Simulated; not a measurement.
Cu: geometry relaxation (part 3 of 3)

Cu (slab, 13 atoms in the cell); DFT LDA, scalar-relativistic, plane waves, PAW, PAW set soft_1, no spin polarisation; cutoff 420 eV, 6×6×1 k-mesh, Gaussian smearing of 0.1 eV. The structure derives from an entry of the Crystallography Open Database. The input holds or restrains some coordinates.

Geometry of the input (Å; fractional positions):
```
4.9752  0.0000  0.0000
0.0000  4.9752  0.0000
0.0000  0.0000  18.9179
Cu 0.2500  0.2500  0.2114
Cu 0.2500  0.7500  0.2114
Cu 0.7500  0.2500  0.2114
Cu 0.7500  0.7500  0.2114
Cu 0.0000  0.0000  0.3018
Cu 0.0000  0.5000  0.3018
Cu 0.5000  0.0000  0.3018
Cu 0.5000  0.5000  0.3018
Cu 0.2500  0.2500  0.3921
Cu 0.2500  0.7500  0.3921
Cu 0.7500  0.2500  0.3921
Cu 0.7500  0.7500  0.3921
Cu 0.2500  0.2500  0.5317
```

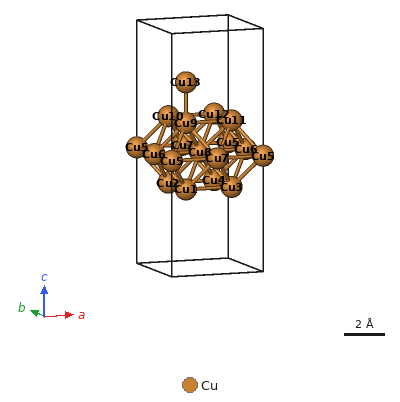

*The geometry at step 4 of the log (ball-and-stick view of the cell of the calculation, with the vacuum cut short, seen slightly off an axis; atoms are numbered from 1 in the order of the input).*

Output, continued:
```
  k-point 2: bands = ["-109.8469", "-109.8431", "-109.8394", "-109.8358", "-109.5724", "-109.3488", "-109.3131", "-109.3088", "-109.3051", "-109.2987", "-109.2977", "-109.2818", "-108.1010", "-67.7104", "-67.7043", "-67.6891", "-67.6818", "-67.6629", "-67.6594", "-67.6540", "-67.6485", "-67.6479", "-67.6408", "-67.6253", "-67.6207", "-67.4416", "-67.3668", "-67.3628", "-67.2129", "-67.1967", "-67.1901", "-67.1869", "-67.1739", "-67.1680", "-67.1461", "-67.1414", "-67.1292", "-67.1284", "-67.1228", "-67.1159", "-67.1131", "-67.1096", "-67.1046", "-67.0977", "-67.0964", "-67.0883", "-67.0774", "-67.0765", "-67.0630", "-66.0828", "-65.8859", "-65.8859", "-6.2544", "-4.5045", "-3.6915", "-2.9412", "-2.8247", "-2.7646", "-2.6710", "-2.6232", "-2.4029", "-2.3866", "-2.2969", "-2.2773", "-2.2541", "-2.1633", "-1.7313", "-1.6462", "-1.5910", "-1.4814", "-1.4741", "-1.4322", "-1.1966", "-1.1702", "-1.1326", "-0.9759", "-0.9552", "-0.9337", "-0.8863", "-0.8251", "-0.8208", "-0.7926", "-0.7909", "-0.7783", "-0.6331", "-0.6081", "-0.5727", "-0.5116", "-0.4004", "-0.3751", "-0.3210", "-0.2135", "-0.1519", "-0.0281", "-0.0211", "-0.0015", "0.0271", "0.0755", "0.0845", "0.1007", "0.1923", "0.2149", "0.2562", "0.2775", "0.3014", "0.3240", "0.3759", "0.3881", "0.3948", "0.5205", "0.5407", "0.5590", "0.6183", "0.6493", "0.7058", "0.7850", "0.9543", "0.9579", "0.9669", "1.0254", "1.0808", "1.3673", "2.6112", "2.6582", "2.9154", "3.4919", "3.6341", "3.8742", "3.9412", "4.9446", "5.6283", "5.8880", "6.1273", "6.6828", "6.8055", "6.9082", "7.3119", "7.7299", "7.7664", "8.0322", "8.9383", "9.1995", "9.3174", "9.7074", "9.7817", "9.8482", "10.3085", "10.5355", "10.7168"]
  k-point 9: bands = ["-109.8413", "-109.8413", "-109.8413", "-109.8413", "-109.5723", "-109.3484", "-109.3096", "-109.3089", "-109.3089", "-109.2977", "-109.2977", "-109.2828", "-108.1010", "-67.6732", "-67.6711", "-67.6703", "-67.6703", "-67.6607", "-67.6607", "-67.6595", "-67.6593", "-67.6553", "-67.6550", "-67.6550", "-67.6548", "-67.4412", "-67.3612", "-67.3612", "-67.1874", "-67.1874", "-67.1655", "-67.1650", "-67.1548", "-67.1544", "-67.1532", "-67.1532", "-67.1443", "-67.1439", "-67.1411", "-67.1297", "-67.1297", "-67.1191", "-67.1186", "-67.0965", "-67.0965", "-67.0893", "-67.0767", "-67.0767", "-67.0637", "-66.0828", "-65.8859", "-65.8859", "-4.2158", "-4.1785", "-4.1644", "-4.1644", "-2.4391", "-2.3703", "-2.3663", "-2.3663", "-2.0363", "-1.9946", "-1.9769", "-1.9769", "-1.8135", "-1.8135", "-1.7892", "-1.7869", "-1.7082", "-1.7082", "-1.7022", "-1.6986", "-1.2629", "-1.2597", "-1.2597", "-1.1720", "-1.1331", "-1.1225", "-1.0955", "-1.0955", "-0.9362", "-0.6921", "-0.6921", "-0.5637", "-0.4679", "-0.4487", "-0.4487", "-0.4277", "-0.4192", "-0.4144", "-0.4039", "-0.4039", "-0.3891", "-0.1721", "-0.1721", "-0.1711", "-0.1640", "-0.1192", "-0.1192", "-0.1168", "-0.0349", "-0.0251", "-0.0087", "-0.0087", "0.0218", "0.0223", "0.0223", "0.0265", "0.1597", "0.3053", "0.3053", "0.3447", "0.5554", "0.5554", "0.6051", "0.6081", "0.8676", "0.9533", "0.9955", "0.9986", "0.9986", "1.3343", "1.5688", "1.5836", "1.5836", "2.8203", "4.0587", "4.0587", "4.3864", "4.9612", "6.3071", "6.3071", "7.1048", "7.2127", "8.3907", "8.3907", "8.8426", "9.6066", "9.6704", "9.6704", "9.7235", "9.7262", "9.8733", "9.8786", "9.8786", "10.0377", "10.0377", "10.0756", "10.2258"]
--- Relaxed structure (6 steps of the walk, 6 accepted, 0 SCFs on fresh bases) ---
  F+E_penalty+E_count = -85216.11427732 eV   max|allowed force component| = 8.471e-3 eV/Å
  atoms:
    - { symbol: Cu, position: [0.24999999999999997, 0.24999999999999997, 0.2114401217] }
    - { symbol: Cu, position: [0.24999999999999997, 0.75, 0.2114401217] }
    - { symbol: Cu, position: [0.75, 0.24999999999999997, 0.2114401217] }
    - { symbol: Cu, position: [0.75, 0.75, 0.2114401217] }
    - { symbol: Cu, position: [0.0, 0.0, 0.3017752139] }
    - { symbol: Cu, position: [0.0, 0.49999999999999994, 0.3017752139] }
    - { symbol: Cu, position: [0.49999999999999994, 0.0, 0.3017752139] }
    - { symbol: Cu, position: [0.49999999999999994, 0.49999999999999994, 0.3017752139] }
    - { symbol: Cu, position: [0.24999999999999997, 0.24999999999999997, 0.39210965019999994] }
    - { symbol: Cu, position: [0.24999999999999997, 0.75, 0.39210965019999994] }
    - { symbol: Cu, position: [0.75, 0.24999999999999997, 0.39210965019999994] }
    - { symbol: Cu, position: [0.75, 0.75, 0.39210965019999994] }
    - { symbol: Cu, position: [0.24999999999999997, 0.24999999999999997, 0.5061003106560206] }
```

Trajectory as extended XYZ (Å, eV, eV/Å), 6 frames, from step=1 to step=6:
```
13
Lattice="4.9752 0.0000 0.0000 0.0000 4.9752 0.0000 0.0000 0.0000 18.9179" Properties=species:S:1:pos:R:3:forces:R:3 step=1 energy=-85215.50683
Cu    1.2438    1.2438    4.0000    0.0000   0.0000  -0.0021
Cu    1.2438    3.7314    4.0000    0.0000   0.0000  -0.0112
Cu    3.7314    1.2438    4.0000    0.0000   0.0000  -0.0112
Cu    3.7314    3.7314    4.0000    0.0000   0.0000  -0.0376
Cu    0.0000    0.0000    5.7089    0.0205   0.0205  -0.0669
Cu    0.0000    2.4876    5.7089    0.0205  -0.0205  -0.0669
Cu    2.4876    0.0000    5.7089   -0.0205   0.0205  -0.0669
Cu    2.4876    2.4876    5.7089   -0.0205  -0.0205  -0.0669
Cu    1.2438    1.2438    7.4179    0.0000   0.0000   1.1127
Cu    1.2438    3.7314    7.4179    0.0000   0.0000   0.4480
Cu    3.7314    1.2438    7.4179    0.0000   0.0000   0.4480
Cu    3.7314    3.7314    7.4179    0.0000   0.0000   0.0666
Cu    1.2438    1.2438   10.0579    0.0000   0.0000  -1.7451
13
Lattice="4.9752 0.0000 0.0000 0.0000 4.9752 0.0000 0.0000 0.0000 18.9179" Properties=species:S:1:pos:R:3:forces:R:3 step=2 energy=-85215.83498
Cu    1.2438    1.2438    4.0000    0.0000   0.0000   0.0036
Cu    1.2438    3.7314    4.0000    0.0000   0.0000  -0.0092
Cu    3.7314    1.2438    4.0000    0.0000   0.0000  -0.0092
Cu    3.7314    3.7314    4.0000    0.0000   0.0000  -0.0385
Cu    0.0000    0.0000    5.7089    0.0199   0.0199  -0.0828
Cu    0.0000    2.4876    5.7089    0.0199  -0.0199  -0.0828
Cu    2.4876    0.0000    5.7089   -0.0199   0.0199  -0.0828
Cu    2.4876    2.4876    5.7089   -0.0199  -0.0199  -0.0828
Cu    1.2438    1.2438    7.4179    0.0000   0.0000   0.8771
Cu    1.2438    3.7314    7.4179    0.0000   0.0000   0.4978
Cu    3.7314    1.2438    7.4179    0.0000   0.0000   0.4978
Cu    3.7314    3.7314    7.4179    0.0000   0.0000   0.0681
Cu    1.2438    1.2438    9.8629    0.0000   0.0000  -1.5564
13
Lattice="4.9752 0.0000 0.0000 0.0000 4.9752 0.0000 0.0000 0.0000 18.9179" Properties=species:S:1:pos:R:3:forces:R:3 step=3 energy=-85216.07586
Cu    1.2438    1.2438    4.0000    0.0000   0.0000   0.0105
Cu    1.2438    3.7314    4.0000    0.0000   0.0000  -0.0078
Cu    3.7314    1.2438    4.0000    0.0000   0.0000  -0.0078
Cu    3.7314    3.7314    4.0000    0.0000   0.0000  -0.0406
Cu    0.0000    0.0000    5.7089    0.0179   0.0179  -0.0998
Cu    0.0000    2.4876    5.7089    0.0179  -0.0179  -0.0998
Cu    2.4876    0.0000    5.7089   -0.0179   0.0179  -0.0998
Cu    2.4876    2.4876    5.7089   -0.0179  -0.0179  -0.0998
Cu    1.2438    1.2438    7.4179    0.0000   0.0000   0.0562
Cu    1.2438    3.7314    7.4179    0.0000   0.0000   0.5429
Cu    3.7314    1.2438    7.4179    0.0000   0.0000   0.5429
Cu    3.7314    3.7314    7.4179    0.0000   0.0000   0.0719
Cu    1.2438    1.2438    9.6679    0.0000   0.0000  -0.7699
13
Lattice="4.9752 0.0000 0.0000 0.0000 4.9752 0.0000 0.0000 0.0000 18.9179" Properties=species:S:1:pos:R:3:forces:R:3 step=4 energy=-85216.09212
Cu    1.2438    1.2438    4.0000    0.0000   0.0000   0.0161
Cu    1.2438    3.7314    4.0000    0.0000   0.0000  -0.0078
Cu    3.7314    1.2438    4.0000    0.0000   0.0000  -0.0078
Cu    3.7314    3.7314    4.0000    0.0000   0.0000  -0.0433
Cu    0.0000    0.0000    5.7089    0.0151   0.0151  -0.1138
Cu    0.0000    2.4876    5.7089    0.0151  -0.0151  -0.1138
Cu    2.4876    0.0000    5.7089   -0.0151   0.0151  -0.1138
Cu    2.4876    2.4876    5.7089   -0.0151  -0.0151  -0.1138
Cu    1.2438    1.2438    7.4179    0.0000   0.0000  -1.4764
Cu    1.2438    3.7314    7.4179    0.0000   0.0000   0.5735
Cu    3.7314    1.2438    7.4179    0.0000   0.0000   0.5735
Cu    3.7314    3.7314    7.4179    0.0000   0.0000   0.0780
Cu    1.2438    1.2438    9.5129    0.0000   0.0000   0.7483
13
Lattice="4.9752 0.0000 0.0000 0.0000 4.9752 0.0000 0.0000 0.0000 18.9179" Properties=species:S:1:pos:R:3:forces:R:3 step=5 energy=-85216.11427
Cu    1.2438    1.2438    4.0000    0.0000   0.0000   0.0139
Cu    1.2438    3.7314    4.0000    0.0000   0.0000  -0.0076
Cu    3.7314    1.2438    4.0000    0.0000   0.0000  -0.0076
Cu    3.7314    3.7314    4.0000    0.0000   0.0000  -0.0421
Cu    0.0000    0.0000    5.7089    0.0163   0.0163  -0.1082
Cu    0.0000    2.4876    5.7089    0.0163  -0.0163  -0.1082
Cu    2.4876    0.0000    5.7089   -0.0163   0.0163  -0.1082
Cu    2.4876    2.4876    5.7089   -0.0163  -0.0163  -0.1082
Cu    1.2438    1.2438    7.4179    0.0000   0.0000  -0.7336
Cu    1.2438    3.7314    7.4179    0.0000   0.0000   0.5625
Cu    3.7314    1.2438    7.4179    0.0000   0.0000   0.5625
Cu    3.7314    3.7314    7.4179    0.0000   0.0000   0.0759
Cu    1.2438    1.2438    9.5743    0.0000   0.0000   0.0079
13
Lattice="4.9752 0.0000 0.0000 0.0000 4.9752 0.0000 0.0000 0.0000 18.9179" Properties=species:S:1:pos:R:3:forces:R:3 step=6 energy=-85216.11428
Cu    1.2438    1.2438    4.0000    0.0000   0.0000   0.0139
Cu    1.2438    3.7314    4.0000    0.0000   0.0000  -0.0075
Cu    3.7314    1.2438    4.0000    0.0000   0.0000  -0.0075
Cu    3.7314    3.7314    4.0000    0.0000   0.0000  -0.0420
Cu    0.0000    0.0000    5.7089    0.0163   0.0163  -0.1082
Cu    0.0000    2.4876    5.7089    0.0163  -0.0163  -0.1082
Cu    2.4876    0.0000    5.7089   -0.0163   0.0163  -0.1082
Cu    2.4876    2.4876    5.7089   -0.0163  -0.0163  -0.1082
Cu    1.2438    1.2438    7.4179    0.0000   0.0000  -0.7335
Cu    1.2438    3.7314    7.4179    0.0000   0.0000   0.5626
Cu    3.7314    1.2438    7.4179    0.0000   0.0000   0.5626
Cu    3.7314    3.7314    7.4179    0.0000   0.0000   0.0759
Cu    1.2438    1.2438    9.5743    0.0000   0.0000   0.0085
```

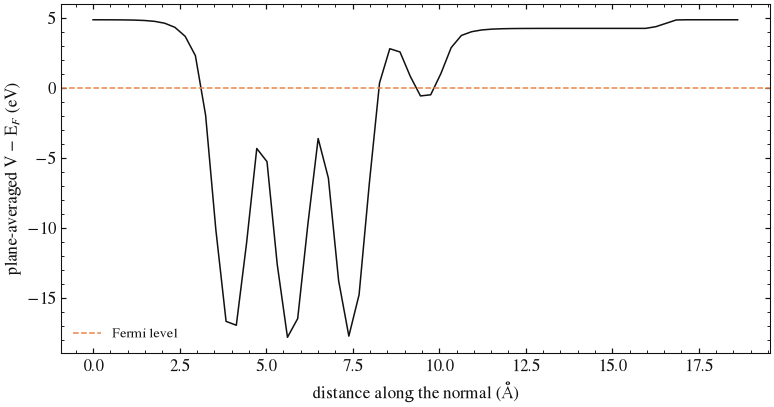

*Plane average of the electrostatic potential energy of an electron across the cell, from the Fermi level.*

The vacuum level lies 4.24 eV above the Fermi level on the upper side and 4.85 eV on the lower.

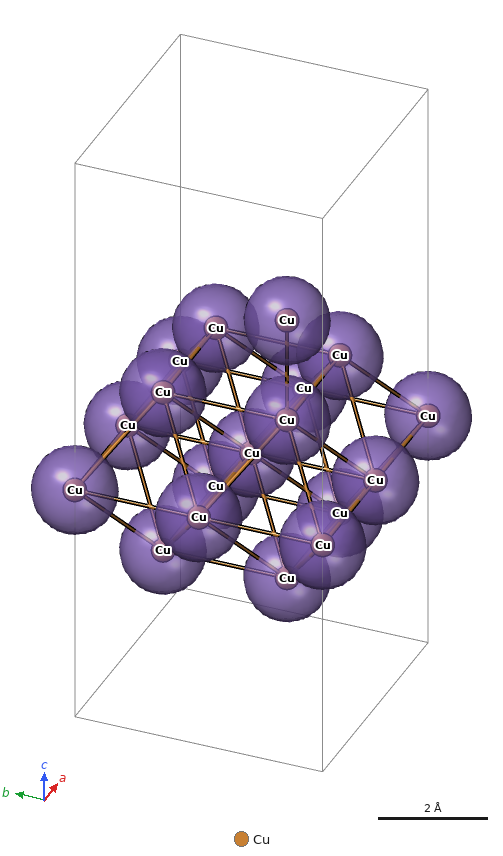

*Isosurface of the valence charge density (pseudo) at 1 e/Å³ (purple), seen at an oblique angle. Sticks mark near contacts.*

At this value the density breaks into separate islands; it holds about 85 % of the electrons treated as valence (semicore included). It is pinched off along the Cu–Cu (2.16 Å) and Cu–Cu (2.45 Å) contacts. On the grid the lowest density along these lines, outside the cores, is 0.52 e/Å³ (Cu–Cu, 2.16 Å) and 0.32 e/Å³ (Cu–Cu, 2.45 Å). In a PAW calculation such maps are meaningful between the atoms, not at the nuclei.

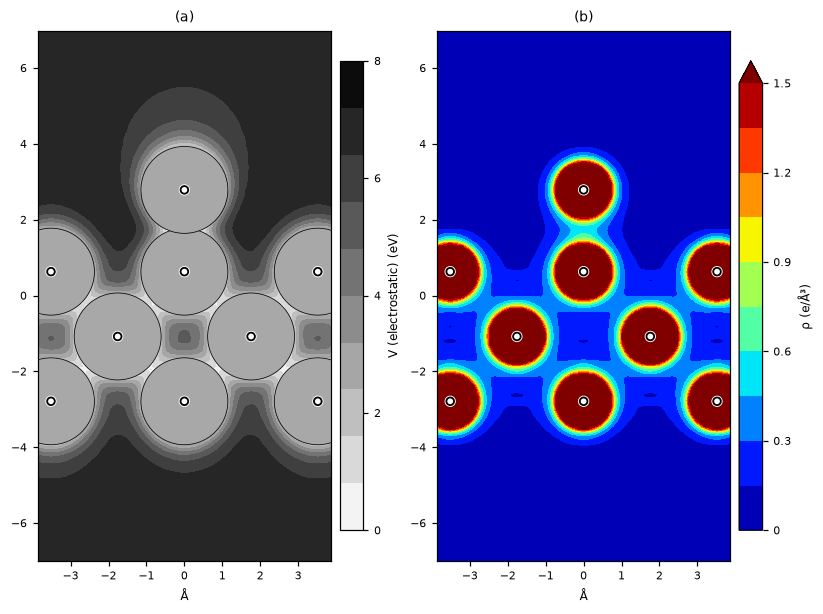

*(a) electrostatic potential (local pseudopotential plus Hartree) felt by an electron; (b) valence charge density (pseudo) on the (110) plane of the calculation cell, a cut from vacuum to vacuum. Circles mark the nuclei in the plane (Cu). Grey discs, where drawn, cover atomic cores.*

Atoms in the plane: Cu. Cu–Cu (2.16 Å): the density is about 0.53 e/Å³ at the midpoint. Cu–Cu (2.45 Å): ρ is about 0.32 e/Å³ halfway. The density dies away to nearly zero in the vacuum.

The LDA relaxation behind this (13 atoms in its input) took 4.6 min on 4 threads of Arm Neoverse N1, with a peak memory of 1.7 GiB. The command was `dft run input.yaml --threads 4 --pin off --max-ram 12288MiB --backend cpu --events-out ev --progress --plain --runs-dir out`. The host was shared, and the program was a development build.
